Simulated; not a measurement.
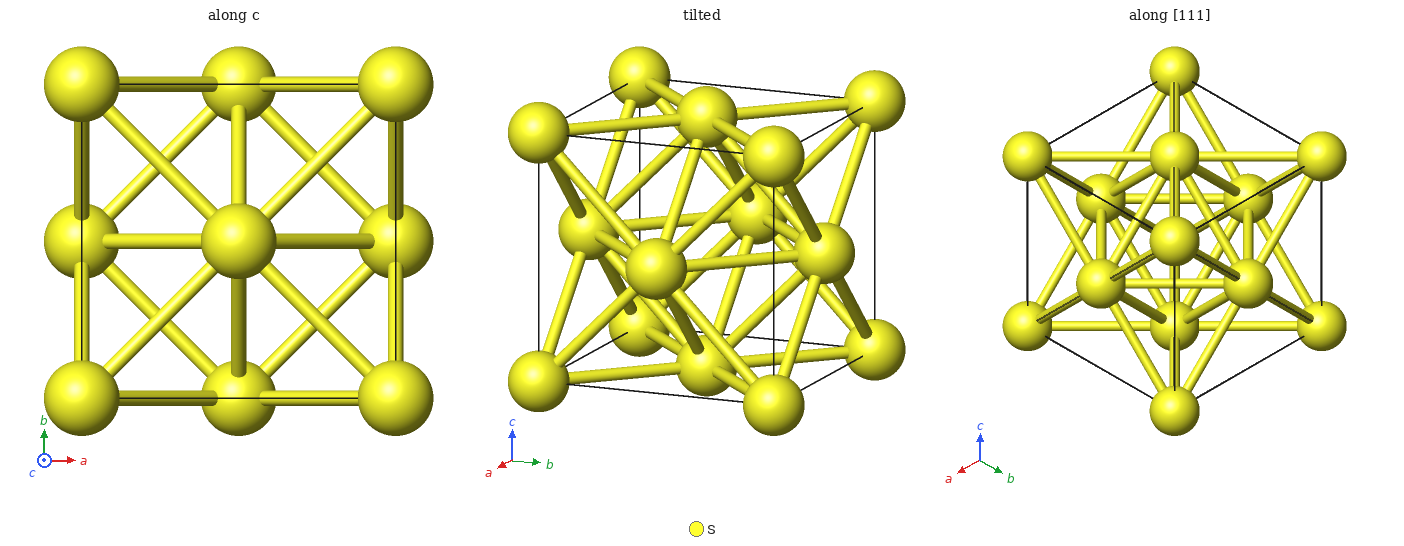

The crystal in a ball-and-stick representation, seen along the c axis, slightly off an axis and along [111]. Lines trace the edges of the conventional unit cell.

Sticks mark S–S up to 3.32 Å (cut-off distances).

**Determine the atoms per cell.**

4 (sulfur), counting shared atoms by their share.

**What kind of lattice is this?**

Face-centred cubic.

**Which space group does it belong to?**

Fm-3m (No. 225), with S on 4a.

**Name the structure type.**

Face-centred cubic (Cu type).

**What is the topology of the bonding, in broad terms?**

The bonds build a three-dimensional framework.

The cell started as a structure listed in the Materials Project. The cell was then strained or its atoms displaced on purpose. It was the input of a calculation with the program.

At this level of theory the cell isn't at rest (stretched, at -10 GPa), so its distances can differ from those at equilibrium, the more so the softer the solid.

The PBEsol single point behind this needed 1.6 s of wall time on one thread (processor not recorded). The program was a development build.
